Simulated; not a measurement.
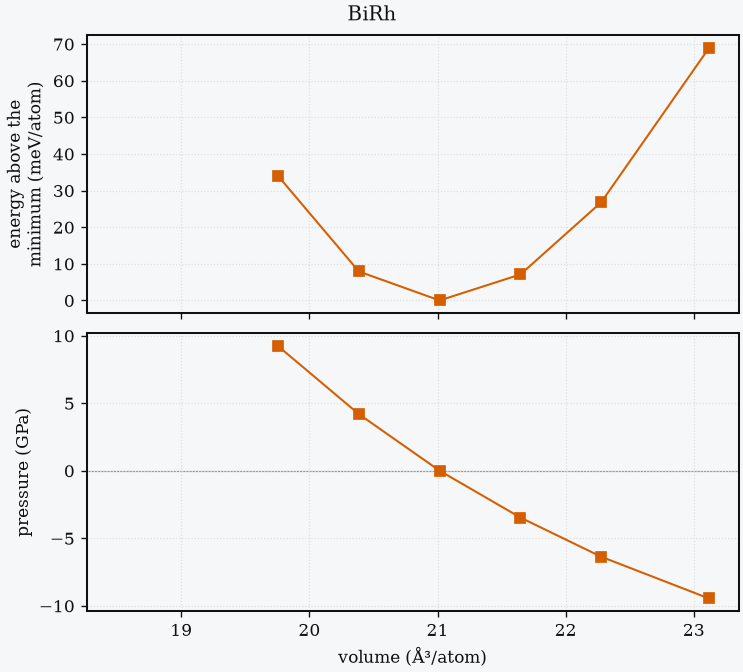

Plotted: energy above the minimum and pressure against volume for BiRh, space group P6_3/mmc (No. 194).

Structure:
```yaml
crystal:
  lattice:
    - [4.12987, 0.00000, 0.00000]
    - [-2.06494, 3.57658, 0.00000]
    - [0.00000, 0.00000, 5.69132]
  atoms:
    - { symbol: Bi, position: [0.33333, 0.66667, 0.25000] }
    - { symbol: Bi, position: [0.66667, 0.33333, 0.75000] }
    - { symbol: Rh, position: [0.00000, 0.00000, 0.00000] }
    - { symbol: Rh, position: [0.00000, 0.00000, 0.50000] }
```

Calculation: third-order Birch-Murnaghan fit to density functional energies at scaled volumes of the given relaxed cell, shape and atoms relaxed at each volume (as far as symmetry leaves them free); energies count from the fitted minimum; plane waves with PAW datasets, Γ-centred k mesh. Level: r2SCAN, no spin polarisation.

```json
{"setting": "wave cutoff", "value": "500 eV"}
{"setting": "k mesh", "value": "12×12×8"}
{"setting": "occupations", "value": "Gaussian"}
{"setting": "smearing width", "value": "0.1 eV"}
```

The points at volume 18.494 Å³/atom and 19.125 Å³/atom are left out of the plot. What values does the calculation give there?

| volume (Å³/atom) | energy above the minimum (meV/atom) | pressure (GPa) |
| --- | --- | --- |
| 18.494 | 155.7 | 22.57 |
| 19.125 | 81.7 | 15.28 |

Wall time of the runs with 4 atoms in the input, where recorded: r2SCAN fixed-volume relaxation (7 runs), 1.7 to 3.2 min each; r2SCAN cell relaxation, 4.1 min. They ran on one thread of Arm Neoverse V1. The times give a sense of scale, and aren't a controlled comparison. The hosts were shared, and the program was a development build.
